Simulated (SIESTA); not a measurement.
# A series of single points on NbRh

System: NbRh (Pmma, 4 atoms in the cell).
Method: Kohn-Sham DFT of a periodic cell, PBEsol, PseudoDojo 0.4 standard, converted to PSML, no spin polarisation (SIESTA 5.4.2).

The 7 runs differ only in the geometry, by an even scaling of the cell at fixed fractional positions. The structure derives from an entry of the Crystallography Open Database.

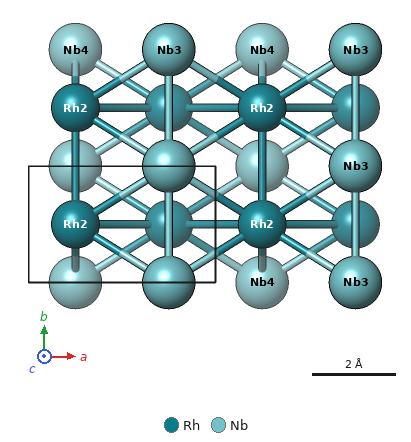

Figure 1. The structure of run 4 (ball-and-stick view of the cell of the calculation, repeated 2 × 2 × 1, along the c axis; atoms are numbered from 1 in the order of the input). An atom can appear more than once, as a periodic image.

## Input of run 4
```
SystemName                      NbRh
SystemLabel                     NbRh
NumberOfSpecies                 2
NumberOfAtoms                   4
%block ChemicalSpeciesLabel
  1  45 Rh
  2  41 Nb
%endblock ChemicalSpeciesLabel

LatticeConstant                 1.0 Ang
%block LatticeVectors
     4.5100000000     0.0000000000     0.0000000000
     0.0000000000     2.8130000000     0.0000000000
     0.0000000000     0.0000000000     4.8080000000
%endblock LatticeVectors
AtomicCoordinatesFormat         Fractional
%block AtomicCoordinatesAndAtomicSpecies
     0.7500000000     0.5000000000     0.3280000000  1  Rh
     0.2500000000     0.5000000000     0.6720000000  1  Rh
     0.7500000000     0.0000000000     0.8180000000  2  Nb
     0.2500000000     0.0000000000     0.1820000000  2  Nb
%endblock AtomicCoordinatesAndAtomicSpecies

%block kgrid.MonkhorstPack
    6   0   0  0.0
    0   9   0  0.0
    0   0   6  0.0
%endblock kgrid.MonkhorstPack
XC.Functional                   GGA
XC.Authors                      PBEsol
PAO.BasisSize                   DZP
PAO.EnergyShift                 0.003 Ry
Mesh.Cutoff                     800 Ry
OccupationFunction              FD
ElectronicTemperature           0.05 eV
MaxSCFIterations                120
SCF.MustConverge                false
SCF.Mixer.Method                Pulay
SCF.Mixer.Weight                0.25
SCF.Mixer.History               8
SCF.DM.Tolerance                5.0e-05
SCF.H.Tolerance                 1.0e-03 eV
WriteForces                     true
Charge.Mulliken                 end
%block PAO.Basis
  Rh 5
  n=4 0 2
    2.902 0.000
  n=5 0 2
    8.361 0.000
  n=4 1 2
    3.313 0.000
  n=5 1 1
    8.361
  n=4 2 2
    5.613 0.000
  Nb 5
  n=4 0 2
    3.366 0.000
  n=5 0 2
    9.113 0.000
  n=4 1 2
    3.905 0.000
  n=5 1 1
    9.113
  n=4 2 2
    7.312 0.000
%endblock PAO.Basis
```

Command:
```bash
siesta < NbRh.fdf > NbRh.out 2>&1
```

Run 5 differs from it as follows:
```diff
-     4.5100000000     0.0000000000     0.0000000000
-     0.0000000000     2.8130000000     0.0000000000
-     0.0000000000     0.0000000000     4.8080000000
+     4.5398684201     0.0000000000     0.0000000000
+     0.0000000000     2.8316296820     0.0000000000
+     0.0000000000     0.0000000000     4.8398419876
```

## Results, with one run withheld

```tsv
run	volume per atom (Å³)	free energy per atom, from the lowest run given (meV)	pressure (GPa)
1	14.334	78.76	23.78
2	14.639	40.27	16.78
3	14.944	14.51	10.46
4	15.249	0.00	4.91
5	15.554	?	?
6	15.859	0.36	−4.80
7	16.164	13.47	−8.88
```

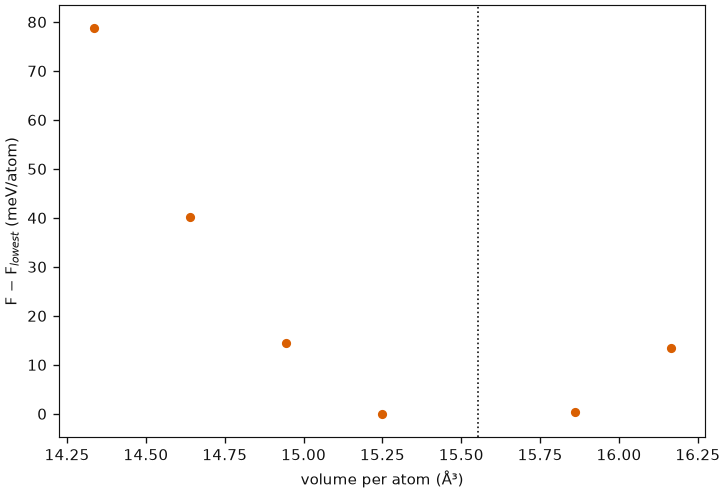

Figure 2. Free energy per atom of the runs given; the dotted line marks run 5.

Estimate the energy of run 5 from the others.

A cubic polynomial in V^(−2/3) (the Birch–Murnaghan form), fitted to the 6 runs given, misses them by at most 0.05 meV per atom. With x = V^(−2/3) − 0.16314 Å⁻², it reads F = 2.47 + 5363.1 x + 1.0496e+06 x² + 1.1711e+06 x³ (meV per atom). At run 5 it gives −4.39 meV per atom, and the run itself gives −4.44. The slope of the fit gives a pressure −dF/dV of −0.20 GPa there, and the run prints −0.15 GPa. The fit has its minimum at 15.541 Å³ per atom, where V d²F/dV² gives 246 GPa. Cell shape and fractional positions are held, so this is the stiffness under even scaling; the relaxed bulk modulus wasn't computed.

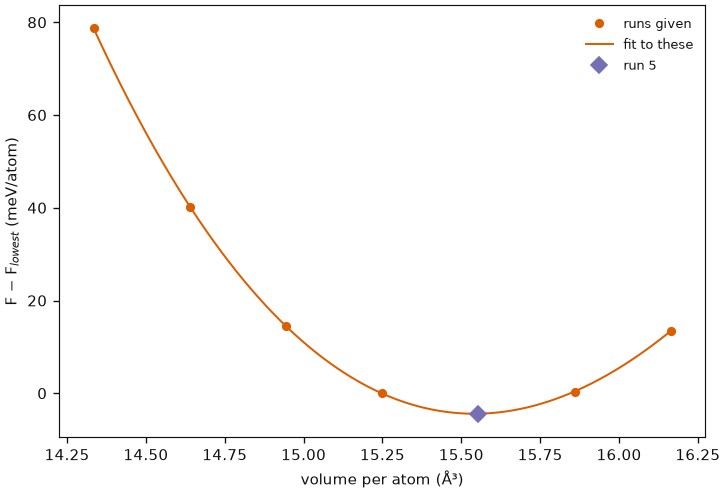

Figure 3. The fit and the withheld run.

## Some lines of the output (run 5)
```
[...]
outcell: Cell volume (Ang**3)        :     62.2173
stepf: Fermi-Dirac step function
siesta: Etot    =     -9762.247493
siesta: FreeEng =     -9762.282345
        iscf     Eharris(eV)        E_KS(eV)     FreeEng(eV)     dDmax    Ef(eV) dHmax(eV)
siesta: E_KS(eV) =            -9767.3719
siesta: E_KS - E_eggbox =     -9767.3719
siesta: Etot    =     -9767.371880
siesta: FreeEng =     -9767.410602
siesta:         Fermi =      -5.370875
siesta: Cell volume =         62.217263 Ang**3
    Orbital volume contribution        =           6.274984 eV
```

Notes: Points of doubt noted for this run: mulliken charges of long orbitals. With a small basis of atomic orbitals these values can differ much from converged plane-wave results.

Cost: 7 timed runs behind this (PBEsol single point; inputs of 4 atoms) took 2.6 to 4.6 min of wall time each (median 3.3 min), on one thread of Intel Xeon 6975P-C (Granite Rapids). Launch command of the longest: `siesta NbRh.fdf > NbRh.out 2>&1`. The hosts were shared, so the times are rough.
